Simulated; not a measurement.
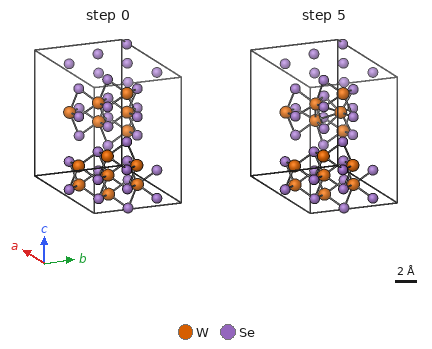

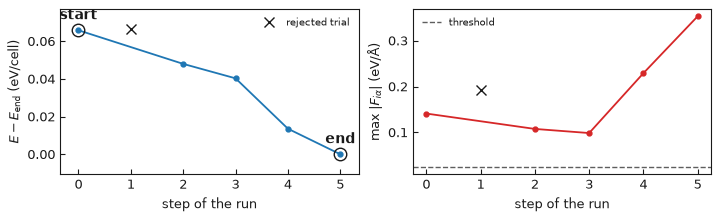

First and last geometry of a relaxation of a defect cell of composition W13Se28, with the history of the run. The picture is a ball-and-stick view of the cell of the calculation (origin shifted), seen from a free direction.

Case: W vacancy (site c), charge +0, atoms relaxed at the host's cell, started again with a moment of 0 muB.

Method: DFT PBE, scalar-relativistic, plane waves, PAW. (plane-wave cutoff 420 eV; k-point mesh 2 × 2 × 2; occupations gaussian; smearing width 0.01 eV; no spin polarisation; atoms relaxed in a fixed cell; force threshold 0.025 eV/Å; at most 45 steps)

**What do the curves and the structures tell?**

The run was cut off at its time limit before it had confirmed the relaxation, so the last structure need not be the relaxed one. The largest moves, 0.26 Å, are those of Se atoms. Largest moves by element: Se 0.26 Å, W 0.24 Å. The lattice vectors keep their values. Near-neighbour distances that change, for instance: W–W 3.280 → 2.862 Å, Se–W 2.555 → 2.610 Å, Se–W 2.519 → 2.486 Å, Se–W 2.517 → 2.547 Å. Among the angles between lasting bonds that change: Se–W–Se 83.9° → 99.8°, W–Se–W 80.2° → 67.8°, Se–W–Se 133.9° → 124.0°. After 4 accepted moves (5 points after the start) the energy has fallen by 65.8 meV per cell of the calculation. Largest force component: 0.14 eV/Å at the start, 0.35 eV/Å at the end. The line search rejected the trial step at point 1 of the run, counted from 0. Cost: 7.9 min on 4 threads of Arm Neoverse V2, on a shared host, peak memory 6.1 GiB.
